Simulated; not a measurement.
# TiGa15P16 (cell charge +1, with a compensating background) (cell with a defect): what the fields show

```
Ti Ga P
1.0
    -5.50512    5.50512   -5.50512
     5.50512   -5.50512   -5.50512
    -5.50512   -5.50512    5.50512
Ti Ga P
1 15 16
Direct
  0.49944 0.25048 0.24981
  0.24968 0.25048 0.50331
  0.99945 0.25049 0.74981
  0.75294 0.00070 0.24978
  0.75290 0.25049 0.00004
  0.49945 0.00071 0.50326
  0.24599 0.99699 0.74656
  0.99943 0.75046 0.24980
  0.99622 0.99699 0.99633
  0.74924 0.75373 0.49961
  0.49945 0.75048 0.74979
  0.24970 0.50393 0.24979
  0.24600 0.74725 0.99638
  0.00271 0.50025 0.49957
  0.74922 0.50023 0.75301
  0.49946 0.50394 0.00003
  0.49947 0.99849 0.24980
  0.24897 0.99999 0.49940
  0.99941 0.00089 0.74975
  0.74992 0.75055 0.24982
  0.74906 0.00001 0.99931
  0.49946 0.75055 0.50027
  0.24986 0.75040 0.74976
  0.99953 0.50094 0.24979
  0.99937 0.75038 0.00020
  0.75146 0.50247 0.50178
  0.49947 0.50096 0.74988
  0.24744 0.25047 0.24982
  0.24899 0.50006 0.99933
  0.99951 0.25048 0.50028
  0.74992 0.25048 0.74987
  0.49945 0.25047 0.99782
```

The program warned that a starting moment wasn't kept; spin-polarised, but the moments vanished.

Level of theory: DFT PBE, scalar-relativistic, plane waves, PAW.

The density is the valence pseudo-density of a PAW calculation; it isn't the true density close to the nuclei.

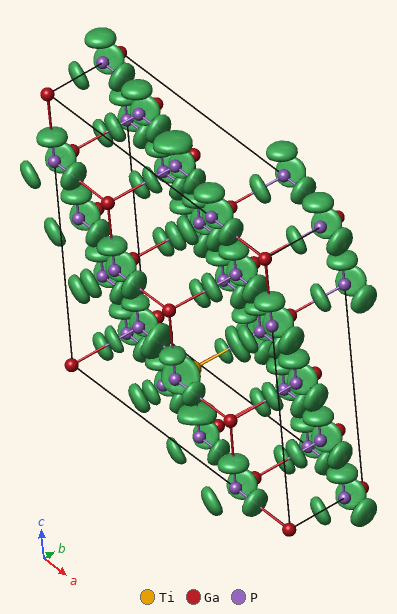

Figure 1. Isosurface of the electron localisation function at 0.85 (green), seen slightly off an axis. Only the valence region is drawn (cores and ρ < 0.01 e/Å³ removed). Sticks mark near contacts.

Q: Describe the localisation domains.

A: At this value the surface marks out 60 lobes of the valence shell of P pointing towards Ga (polar bonds) and four lobes of the valence shell of P pointing towards Ti (polar bonds), counted in one cell of 32 atoms. Any copies at cell faces, edges or corners count once. Along the contacts the grid gives the following. Ga–P (2.37 Å): the ELF peaks at about 0.95 in the valence shell of P, 0.7 Å from its nucleus, and is about 0.75 at the midpoint. Ti–P (2.40 Å): the ELF peaks at about 0.95 in the valence shell of P, 0.7 Å from its nucleus, and is about 0.70 at the midpoint.

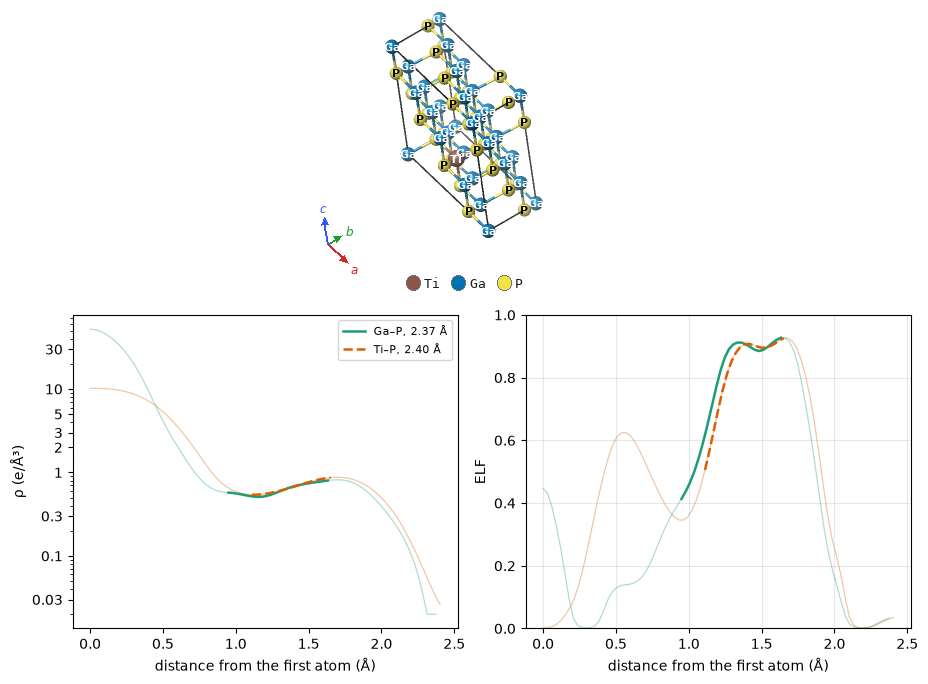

Figure 2. Valence charge density (pseudo) and ELF along straight lines between neighbouring atoms. Thin, pale parts lie inside the atomic spheres. The structure is drawn too.

Q: What can be read from the curves?

A: Ga–P (2.37 Å): ρ at the midpoint is about 0.51 e/Å³; the ELF peaks at about 0.95 in the valence shell of P, 0.7 Å from its nucleus, and is about 0.75 at the midpoint.
Ti–P (2.40 Å): the density is about 0.55 e/Å³ at the midpoint; the ELF peaks at about 0.95 in the valence shell of P, 0.7 Å from its nucleus, and is about 0.70 at the midpoint.

Q: Metal or insulator at this level of theory?

A: It is gapped, with a Kohn–Sham gap of 1.3 eV at the computed k-points, an upper bound to the gap of this method.

The PBE relaxation behind this (32 atoms in its input) took 2.6 min (wall time) on 4 threads of Intel Xeon Platinum 8375C (Ice Lake), with a peak memory of 2.7 GiB. The command was `dft run input.yaml --threads 4 --pin off --max-ram 8192MiB --backend cpu --events-out ev --progress --plain --runs-dir out`. The host was shared, and the program was a development build.
